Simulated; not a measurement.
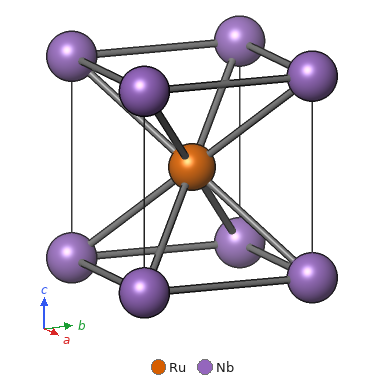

System: NbRu, space group P4/mmm (No. 123). The picture shows the conventional cell.

The given structure:
```
Ru Nb
1.0
     3.00000    0.00000    0.00000
     0.00000    3.00000    0.00000
     0.00000    0.00000    3.38000
Ru Nb
1 1
Direct
  0.50000 0.50000 0.50000
  0.00000 0.00000 0.00000
```

Computed with an electronic-structure code: all-electron LAPW DFT, no spin polarisation; energies at scaled volumes of the given cell, shape and fractions fixed, counted from the fit's minimum, third-order Birch-Murnaghan fit. Level: PBEsol.

k mesh 9×9×8; occupations Fermi–Dirac; smearing width 0.05 eV; potentials all electron LAPW, scalar relativistic; program settings basis error eV/atom 0.0005.

What does the calculation give for the energy against volume? The volume takes the values 14.30, 14.60, 14.91, 15.21, 15.51, 15.82, 16.12 Å³/atom.

A third-order Birch–Murnaghan fit gives V0 = 15.48 Å³/atom, B0 = 254 GPa and B′ = 4.2. The energy is 81.87 meV/atom at volume 14.30 Å³/atom and 19.72 meV/atom at 16.12 Å³/atom; the lowest computed point is at volume 15.51 Å³/atom (0.06 meV/atom).

```
volume (Å³/atom)  energy (meV/atom)
           14.30              81.87
           14.60              43.53
           14.91              17.94
           15.21               3.82
           15.51               0.06
           15.82               5.67
           16.12              19.72
```

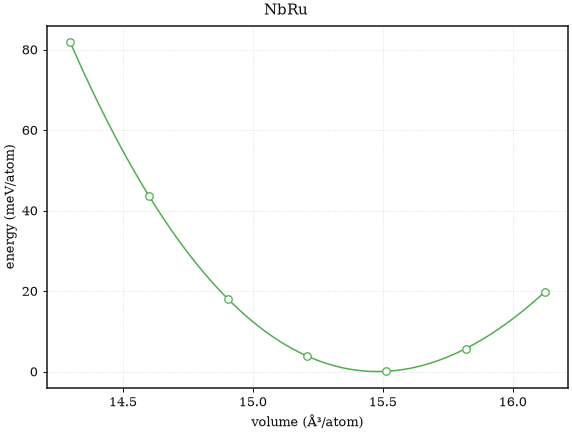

Note: the atomic fractions, and in a volume scan the shape, are frozen while scaling, which makes layered, chain and framework solids too stiff.

Run time: the PBEsol equation of state behind this (2 atoms in its input) took 2.6 min on one thread of Arm Neoverse V2. The host was shared, and the program was a development build.
